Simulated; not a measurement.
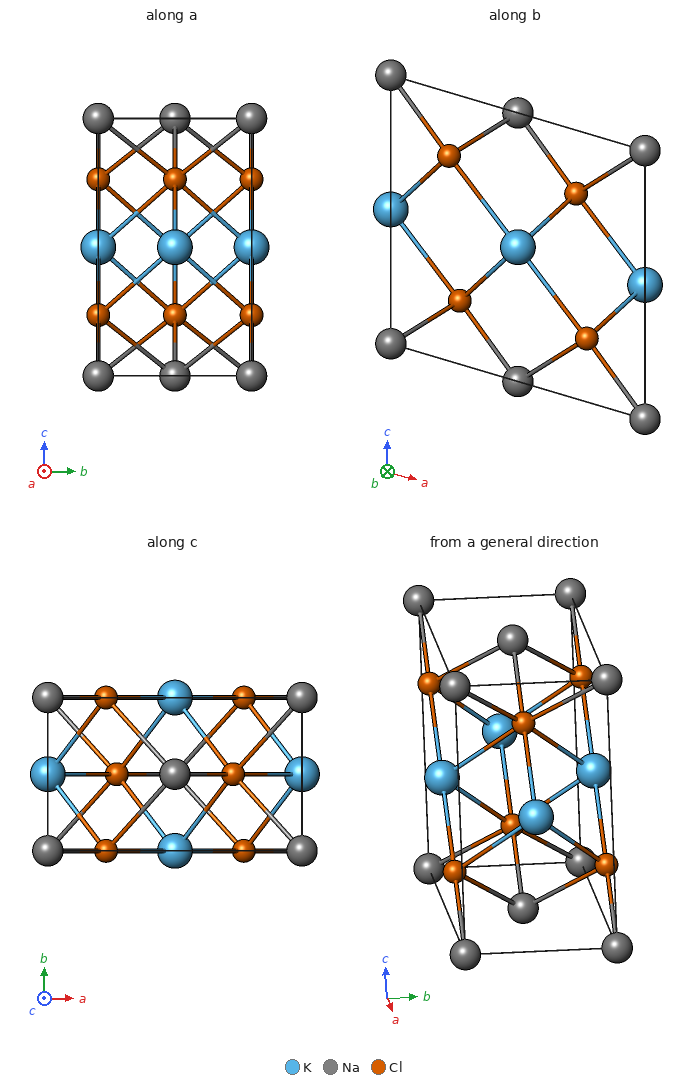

Ball-and-stick drawing of the structure, looking along the a axis, along the b axis, along the c axis and from a general direction. The conventional unit cell is drawn as a box.

Cell parameters: a = 7.19 Å, b = 4.15 Å, c = 7.28 Å, α = 90.00°, β = 106.54°, γ = 90.00°.

Sticks mark Cl–K up to 3.76 Å, Cl–Na up to 3.40 Å (cut-off distances).

> Count the atoms and give the formula.

KNaCl$_{2}$. The cell holds 2 K, 2 Na, 4 Cl, counting shared atoms by their share.

> Which Bravais lattice does it have?

Base-centred monoclinic.

> Determine the space group.

C2/m (No. 12), with K on 2d, Na on 2a and Cl on 4i.

> What extended units do the bonds make?

The bonds build a three-dimensional framework.

Provenance: a structure listed in the Materials Project. The cell was then strained or its atoms displaced on purpose. It went into a calculation with the program.

The PBE single point behind this (4 atoms in its input) needed 21 s on one thread (processor not recorded). Launch command: `dft run input.yaml --threads 1 --pin off --max-ram 1331MiB --backend cpu --events-out ev --progress --plain --runs-dir out`. The program was a development build.
